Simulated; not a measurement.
# LiTiO2: a closer look at a trial structure, part 3 of 3

The task, for LiTiO2: see whether it has a gap, which orbitals make up the states near it and how charge is shared, tighten the relaxation, test it by its phonons and see how the gap depends on the functional.

DFT PBE, scalar-relativistic, plane waves, PAW. The steps go on from the part before.

## Step 6: The same geometry with PBE+U

Input file input.yaml:

```yaml
crystal:
  lattice:
    - [-2.0341212687, 2.0341212687, 4.2507402784]
    - [2.0341212687, -2.0341212687, 4.2507402784]
    - [2.0341212687, 2.0341212687, -4.2507402784]
  atoms:
    - { symbol: Li, position: [0.25, 0.75, 0.5] }
    - { symbol: Li, position: [0.5, 0.5, 0.0] }
    - { symbol: Ti, position: [0.75, 0.25, 0.5] }
    - { symbol: Ti, position: [0.0, 0.0, 0.0] }
    - { symbol: O, position: [0.9986597595, 0.4986597595, 0.5] }
    - { symbol: O, position: [0.7513402405, 0.7513402405, 0.0] }
    - { symbol: O, position: [0.2486597595, 0.2486597595, 0.0] }
    - { symbol: O, position: [0.5013402405, 0.0013402405, 0.5] }
basis:
  ecutwfc: 420
kpoints:
  mp_grid: { grid: [14, 14, 14] }
  band_path:
    path:
      - [[0.0, 0.0, 0.0], [0.0, 0.0, 0.5], [0.25, 0.25, 0.25], [0.0, 0.5, 0.0], [0.0, 0.0, 0.0], [0.5, 0.5, -0.5], [0.30724856, 0.69275144, -0.30724856]]
      - [[-0.30724856, 0.30724856, 0.30724856], [0.0, 0.0, 0.0]]
      - [[0.0, 0.0, 0.5], [-0.11449712, 0.11449712, 0.5]]
      - [[0.5, 0.5, -0.11449712], [0.5, 0.5, -0.5]]
    npoints: 14
hamiltonian:
  xc: pbe
  hubbard: { sites: [{ species: Ti, l: d, u_eff: 4.0 }] }
scf:
  occupations: { method: gaussian, width: 0.1 }
  n_extra_bands: 20
output:
  forces: true
  stress: true
  eigenvalues: true
  populations: true
  dos: { projected: true, de: 0.02, nscf_kmesh: { grid: [17, 17, 17] } }
  bader: true
  write_density: true
  write_potential: true
  elf: true
  volumetric_format: npy
```

Started as:

```
$ dft run input.yaml --threads 1 --pin off --max-ram 2560MiB --backend cpu --events-out ev --progress --plain --runs-dir out
```

The log of the run:

```text
Warning: RAYON_NUM_THREADS=1 ignored (pool sized by the plan → 1); use --threads N
Li: projections on atomic orbitals take those of the free atom 1s2 2s1, of charge +0.00 (hamiltonian.pseudopotentials.projection_atoms); the dataset's partial waves leave at most 8.9e-11 of an orbital's norm unspanned inside its sphere
Ti: projections on atomic orbitals take those of the free atom [Ne] 3s2 3p6 3d2 4s2, of charge +0.00 (hamiltonian.pseudopotentials.projection_atoms); the dataset's partial waves leave at most 4.1e-7 of an orbital's norm unspanned inside its sphere
O: projections on atomic orbitals take those of the free atom [He] 2s2 2p4, of charge +0.00 (hamiltonian.pseudopotentials.projection_atoms); the dataset's partial waves leave at most 1.9e-8 of an orbital's norm unspanned inside its sphere
scf.n_extra_bands = 20 over 27 filled bands (N_el = 54.0): the run solves 47 bands
Engine: dft, x86_64-unknown-linux-gnu
Pseudopotentials: kind: paw
Pseudopotential: Li, paw, valence charge 3, recommended cutoff 420 eV (normal), Li.paw
Pseudopotential: Ti, paw, valence charge 12, recommended cutoff 420 eV (normal), Ti.paw
Pseudopotential: O, paw, valence charge 6, recommended cutoff 420 eV (normal), O.paw
Functional definition: PBE
  parameter kappa = 0.804
  parameter beta = 0.06672455060314922
  exchange = pbe_x(kappa = kappa, mu = beta*pi^2/3)
  correlation = pbe_c(beta = beta)
Crystal: 8 atoms, lattice volume = 70.352 Å³
Basis set: ecut = 420 eV, 1363 PW (Γ), exchange–correlation on 72×72×72 points (8 copies of the dense FFT grid, shifted against one another)
Bands: 47, of which v1, the nominal top of the filled ones, is band 27 counted from 1 (26 counted from 0)
Symmetry: 16 space group operations
Space group: I41/amd (ITA 141), of the structure as read, at distance tolerance 4.1e-5 Å
k-points: 244 of 2744
Non-local potential: Li, projectors of the file, l = 0: 3, l = 1: 2, l = 2: 1
Non-local potential: Ti, projectors of the file, l = 0: 3, l = 1: 2, l = 2: 3, l = 3: 1
Non-local potential: O, projectors of the file, l = 0: 2, l = 1: 2, l = 2: 1
PAW form: soft (Blöchl's): semilocal exchange-correlation on the pseudo side does not see the compensation charge
PAW one-centre angular grid: Li, 110 points (default); XC on 64 Gauss nodes
PAW one-centre angular grid: Ti, 590 points (default); XC on 64 Gauss nodes
PAW one-centre angular grid: O, 110 points (default); XC on 64 Gauss nodes
Initial density: superposition of atomic densities (chi_scale 0.1, normalization cell, long waves of neutral atoms under a Hubbard term (reshape's long-wave potential 0.00 eV rms, cloud 2.26 Å wide))
Initial wavefunctions: pseudopotential atomic-orbital guess
Functional: x = pbe(κ = 0.804, μ = 0.2195149727645171), c = pbe(β = 0.06672455060314922)
iter 1 solved again at ethr=1.83e-3 eV; its pass at ethr=3.10e-3 eV (dr2=9.90e-1 eV) is discarded
SCF iter   1: F=—  HF=-7681.944956 eV  |F-HF|=—  |Δ(HF+E_count)|=         —  Δρ=4.68e-2  dr2=9.90e-1  ethr=1.83e-3  ⟨swp⟩=2.1  Hψ=60218  notcnv=0
preconditioner: auto → Kerker (q_TF=auto, 2.611 Å⁻¹)  [metal: Δε(μ)=0.008 eV  Ē_g=15.300 eV  σ=0.100 eV  W_gap=0.04  n_scr=14 (ndim 8)  ℏωp=25.8 eV  f_vac=0.000  D(μ)=2.87/eV (n_scr^D=30)]
SCF iter   2: F=—  HF=-7682.085019 eV  |F-HF|=—  |Δ(HF+E_count)|=   1.40e-1  Δρ=2.78e-2  dr2=3.51e-1  ethr=1.83e-3  ⟨swp⟩=2.0  Hψ=16330  notcnv=0
SCF iter   3: F=—  HF=-7682.257190 eV  |F-HF|=—  |Δ(HF+E_count)|=   1.72e-1  Δρ=7.17e-3  dr2=2.70e-2  ethr=6.50e-4  ⟨swp⟩=3.0  Hψ=20684  notcnv=0  defer=438
SCF iter   4: F=—  HF=-7682.270382 eV  |F-HF|=—  |Δ(HF+E_count)|=   1.32e-2  Δρ=3.93e-3  dr2=9.08e-3  ethr=5.00e-5  ⟨swp⟩=2.8  Hψ=20233  notcnv=0  defer=886
SCF iter   5: F=—  HF=-7682.269901 eV  |F-HF|=—  |Δ(HF+E_count)|=   4.81e-4  Δρ=1.17e-3  dr2=1.05e-3  ethr=1.68e-5  ⟨swp⟩=2.3  Hψ=13780  notcnv=0  defer=886
SCF iter   6: F=—  HF=-7682.269942 eV  |F-HF|=—  |Δ(HF+E_count)|=   4.14e-5  Δρ=3.48e-4  dr2=1.63e-4  ethr=1.94e-6  ⟨swp⟩=2.0  Hψ=11489  notcnv=0  defer=886
SCF iter   7: F=—  HF=-7682.269912 eV  |F-HF|=—  |Δ(HF+E_count)|=   3.09e-5  Δρ=8.64e-5  dr2=6.02e-6  ethr=3.03e-7  ⟨swp⟩=2.0  Hψ=13079  notcnv=0  defer=886
SCF iter   8: F=—  HF=-7682.269915 eV  |F-HF|=—  |Δ(HF+E_count)|=   3.90e-6  Δρ=2.03e-5  dr2=3.59e-7  ethr=1.11e-8  ⟨swp⟩=2.0  Hψ=13740  notcnv=0  defer=886
SCF iter   9: F=-7682.269916 eV  HF=-7682.269916 eV  |F-HF|=3.34e-8  |Δ(HF+E_count)|=   5.27e-8  Δρ=8.59e-6  dr2=5.73e-8  ethr=1.85e-10  ⟨swp⟩=10.6  Hψ=62805  notcnv=0
SCF 1 converged in 9 iterations: F = -7682.269916 eV  dr2 = 5.73e-8
NSCF: frozen V_eff on 130 k-points
NSCF: frozen V_eff on 405 k-points
SCF converged after 9 iterations
Free energy (F): -7682.269916 eV
Harris-Foulkes:  -7682.269916 eV  (|F-HF|=3.34e-8)
Internal energy: -7682.260400 eV  (E = F + TS)
E sigma→0 (E₀):  -7682.265158 eV
Entropy (-TS):   -0.009516 eV (-1.189 meV/atom)
Fermi energy:    12.675780 eV
--- Per-component energies (eV) ---
  E_band       = -460.097464
  E_kinetic    = 1298.645592
  E_local      = -3023.497595  (includes V_loc(G=0)·N_el)
  E_nonlocal   = 136.455472
  E_hartree    = 1142.991068
  E_xc         = -517.723342
  E_vxc        = -656.564535  (∫ρ·V_xc dr)
  E_hubbard    = 7.118760  (on-site DFT+U / exact-exchange correction)
  E_vhub       = 4.448768  (the Hubbard potential's part of the band-sum identity)
  E_paw        = -2767.244727  (= ΣΔE_a)
  E_vpaw       = -505.573318  (= ΣTr[D̂ρ^β])
  E_aug_tail   = 0.010260  (compensation charges beyond the density's cutoff)
  E_ewald      = -3959.015888
  E_smearing   = -0.009516  (= −TS)
  E_closure    = -0.000000  (closes the sum)
  Σ components = -7682.269916   (vs F -7682.269916, Δ=0.00e0)
--- Forces (eV/Å), atoms counted from 1 ---
  atom   1  Li     0.00000000    -0.00000000     0.00000000
  atom   2  Li     0.00000000    -0.00000000     0.00000000
  atom   3  Ti     0.00000000     0.00000000     0.00000000
  atom   4  Ti     0.00000000    -0.00000000     0.00000000
  atom   5  O     -0.00000000     0.00000000     0.19370891
  atom   6  O      0.00000000     0.00000000    -0.19370891
  atom   7  O      0.00000000     0.00000000     0.19370891
  atom   8  O      0.00000000     0.00000000    -0.19370891
  max |Σ_I F_I| component: 5.55e-17 eV/Å
--- Stress (GPa, compression-positive) ---
        3.842652       0.000000      -0.000000
        0.000000       3.842652      -0.000000
        0.000000       0.000000       4.135914
  P = ⅓ Tr σ = 3.9404 GPa (39.404 kbar)
--- Band table (eV; the first three rows and the last of 244) ---
  k-point 0: bands = ["-46.4952", "-46.4164", "-33.4127", "-33.3843", "-22.8790", "-22.8790", "-22.7727", "-22.7727", "-22.6892", "-22.3676", "-8.1651", "-7.0604", "-6.8756", "-6.8711", "5.3434", "6.1808", "6.1808", "6.2586", "6.2586", "7.0373", "7.2041", "7.8952", "7.8952", "8.8735", "8.8735", "8.9437", "12.4214", "12.4214", "12.4817", "13.6373", "13.6373", "13.8999", "14.2928", "14.7613", "14.9791", "15.9283", "16.4947", "22.2308", "23.0678", "23.0678", "23.4020", "23.4020", "23.6009", "24.9978", "25.4587", "25.5116", "25.8285"]
  k-point 1: bands = ["-46.4940", "-46.4173", "-33.4124", "-33.3847", "-22.8825", "-22.8796", "-22.7895", "-22.7764", "-22.6718", "-22.3688", "-8.1243", "-7.0429", "-6.8732", "-6.8683", "5.3691", "6.0523", "6.1283", "6.2226", "6.3021", "7.0887", "7.2582", "7.7245", "7.8454", "8.6804", "8.7785", "8.8849", "12.4597", "12.4674", "12.6417", "13.6582", "13.6639", "13.9822", "14.4907", "14.9202", "15.0302", "15.9798", "16.6838", "22.1991", "22.5511", "23.0018", "23.0860", "23.4538", "23.7068", "25.2063", "25.3555", "25.5419", "25.8979"]
  k-point 2: bands = ["-46.4907", "-46.4201", "-33.4112", "-33.3859", "-22.8923", "-22.8813", "-22.8216", "-22.7869", "-22.6372", "-22.3727", "-8.0062", "-6.9948", "-6.8667", "-6.8607", "5.4486", "5.7629", "5.8393", "6.3098", "6.4004", "7.1424", "7.2272", "7.4064", "7.7583", "8.2036", "8.5748", "8.7137", "12.5816", "12.6162", "13.0369", "13.7295", "13.7439", "14.1832", "15.0024", "15.1723", "15.3465", "16.1090", "17.1845", "21.5815", "21.8746", "22.3726", "23.1844", "23.6062", "23.7753", "24.7784", "25.6182", "25.7680", "26.1348"]
  k-point 243: bands = ["-46.4549", "-46.4549", "-33.3975", "-33.3975", "-22.9139", "-22.9139", "-22.7387", "-22.7387", "-22.5330", "-22.5330", "-7.5066", "-7.5066", "-7.0077", "-7.0077", "5.4864", "5.4864", "6.2502", "6.2502", "7.6162", "7.6162", "7.8553", "7.8553", "8.0617", "8.0617", "8.2521", "8.2521", "11.4868", "11.4868", "13.1544", "13.1544", "14.2375", "14.2375", "14.5150", "14.5150", "15.3830", "15.3830", "19.3802", "19.3802", "23.1142", "23.1142", "23.6801", "23.6801", "24.5129", "24.5129", "25.7712", "25.7712", "26.2861"]
Occupation matrices written to <dir>
--- Löwdin populations: 8 sites ---
  site symbol       q [e]
     0     Li      2.2939
     1     Li      2.2939
     2     Ti     10.8023
     3     Ti     10.8023
     4      O      6.8791
     5      O      6.8791
     6      O      6.8791
     7      O      6.8791
  spilling = 0.005393 (of n_electrons = 54.000000)
--- Bader charges: 8 sites ---
  site symbol  charge [e]  shift [e]
     0     Li      0.8808     0.0010
     1     Li      0.8808     0.0010
     2     Ti      1.9918     0.0013
     3     Ti      1.9918     0.0013
     4      O     -1.4363     0.0011
     5      O     -1.4363     0.0011
     6      O     -1.4363     0.0011
     7      O     -1.4363     0.0011
  estimated error of the sums over rays = 3.1e-4 e
```

Run time: 2.9 min. Hardware: 1 thread of AMD EPYC 7R32 (Zen 2), shared host; peak memory 1.6 GiB.

Site by site:

| atom | Löwdin electrons | Bader charge (e) | Bader volume (Å³) |
| --- | --- | --- | --- |
| Li1 | 2.29 | +0.88 | 2.7 |
| Li2 | 2.29 | +0.88 | 2.7 |
| Ti3 | 10.80 | +1.99 | 7.9 |
| Ti4 | 10.80 | +1.99 | 7.9 |
| O5 | 6.88 | -1.44 | 12.3 |
| O6 | 6.88 | -1.44 | 12.3 |
| O7 | 6.88 | -1.44 | 12.3 |
| O8 | 6.88 | -1.44 | 12.3 |

The Löwdin counts miss 0.29 of the 54 electrons, which the atomic orbitals do not span, so they are no charges.

From bands.tsv, the levels nearest the Fermi level at the path's corners, in eV from the Fermi level:

| point | band 24 | band 25 | band 26 | band 27 | band 28 | band 29 | band 30 | band 31 |
| --- | --- | --- | --- | --- | --- | --- | --- | --- |
| Γ | -3.80 | -3.80 | -3.73 | -0.25 | -0.25 | -0.19 | 0.96 | 0.96 |
| X | -5.28 | -3.74 | -3.74 | 1.19 | 1.19 | 1.20 | 1.20 | 2.29 |
| P | -4.83 | -3.75 | -3.75 | 1.16 | 1.16 | 1.17 | 1.17 | 2.29 |
| N | -4.75 | -4.33 | -4.07 | -0.62 | 0.92 | 1.17 | 1.37 | 1.47 |
| Γ | -3.80 | -3.80 | -3.73 | -0.25 | -0.25 | -0.19 | 0.96 | 0.96 |
| M | -4.61 | -4.42 | -4.42 | -1.19 | -1.19 | 0.48 | 0.48 | 1.56 |
| S | -4.72 | -4.69 | -4.44 | -0.89 | 0.43 | 1.36 | 1.40 | 1.63 |
| S0 | -4.72 | -4.69 | -4.44 | -0.89 | 0.43 | 1.36 | 1.40 | 1.63 |
| Γ | -3.80 | -3.80 | -3.73 | -0.25 | -0.25 | -0.19 | 0.96 | 0.96 |
| X | -5.28 | -3.74 | -3.74 | 1.19 | 1.19 | 1.20 | 1.20 | 2.29 |
| R | -5.29 | -3.94 | -3.94 | 0.62 | 0.62 | 1.50 | 1.50 | 2.09 |
| G | -5.29 | -3.94 | -3.94 | 0.62 | 0.62 | 1.50 | 1.50 | 2.09 |
| M | -4.61 | -4.42 | -4.42 | -1.19 | -1.19 | 0.48 | 0.48 | 1.56 |

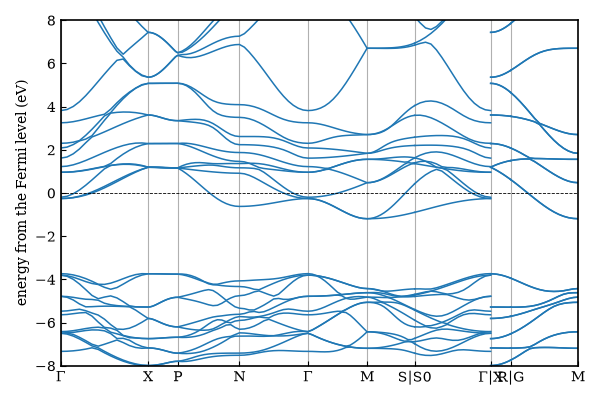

Bands along the path. Deeper bands lie below the window drawn.

States per cell in windows of 1 eV, from dos.tsv and pdos.tsv (zero at the Fermi level):

```
from  to  total  Ti 3d  O 2p
  -8  -7   5.04   0.66  3.81
  -7  -6   5.84   0.95  4.58
  -6  -5   6.50   0.84  5.43
  -5  -4   6.05   0.28  5.62
  -4  -3   0.56   0.01  0.54
  -3  -2   0.00   0.00  0.00
  -2  -1   0.09   0.08  0.01
  -1   0   1.91   1.67  0.22
   0   1   2.52   2.17  0.30
   1   2   6.96   6.20  0.65
   2   3   3.45   2.78  0.36
   3   4   3.70   2.65  0.61
   4   5   1.56   0.94  0.36
   5   6   0.94   0.07  0.11
```

A further 28 or so states lie below the table's range.

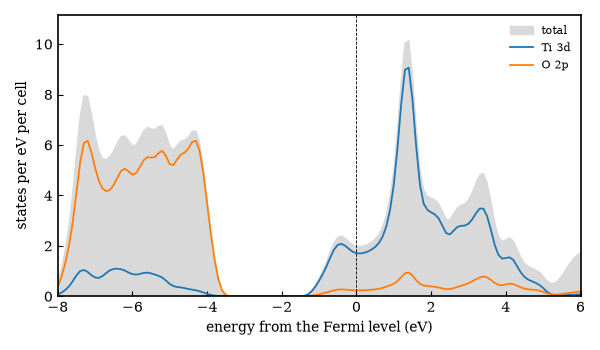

Total and projected density of states, smoothed over about 0.40 eV.

The maps below are laid out on this run's own conventional cell (a, b, c = 4.068, 4.068, 8.501 Å).

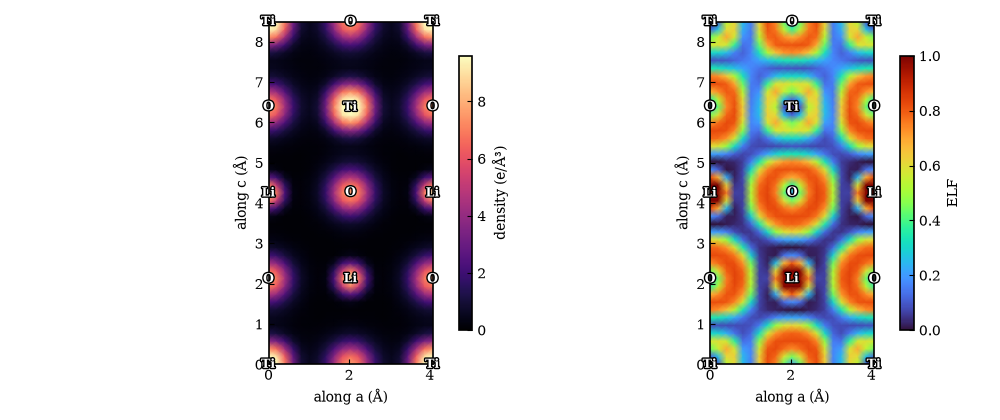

Density (left) and ELF (right) in a lattice plane of the grid's cell (edges 4.07 and 8.50 Å, at 0.000 of the third edge), which holds Li and Ti and O. Only atoms in the plane are labelled. Both are smooth fields of the valence electrons: close to the nuclei they are not physical.

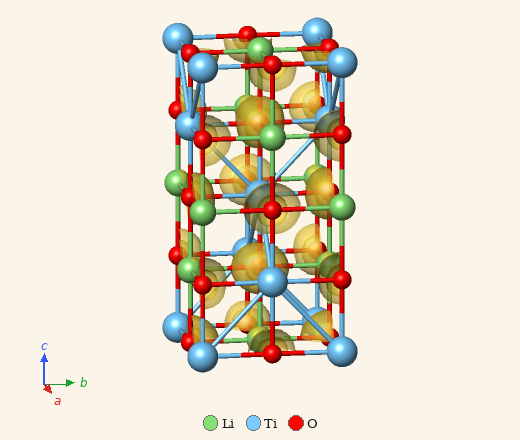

Surface of ELF = 0.78, drawn in one cell.

The highest ELF values outside the cores: 0.84 in the shell around O, 0.6 Å from O.

## Step 7: The levels side by side

| level | gap (eV) | pressure (GPa) | CPU time | against the first |
| --- | --- | --- | --- | --- |
| PBE | 0.00 | 0.0 | 2.4 min | × 1 |
| PBE+U | 0.00 | 3.9 | 2.9 min | × 1.2 |

All at the geometry relaxed with the first.

## Step 8: Results

This closing draws on all 3 parts.

| quantity | value |
| --- | --- |
| gap | none (metal) |
| states at the Fermi level | 2.48 per eV per cell |
| Bader charges | Li +0.88, Ti +1.90, O -1.39 e |
| gap (PBE+U) | none (metal) |
| states at the Fermi level (PBE+U) | 1.93 per eV per cell |
| Bader charges (PBE+U) | Li +0.88, Ti +1.99, O -1.44 e |

**Reading.** There is no gap at this level. Of the projected weight within 0.25 eV of the Fermi level, the largest part is Ti 3d (87 %). Bader charges reach 1.9 e, so charge transfer in this metal is strong. All levels find a metal. At this fixed cell PBE+U gives 3.9 GPa, so it would relax to a larger volume. Spin polarisation is off in the runs that give these values; a magnetic solution could lie lower.
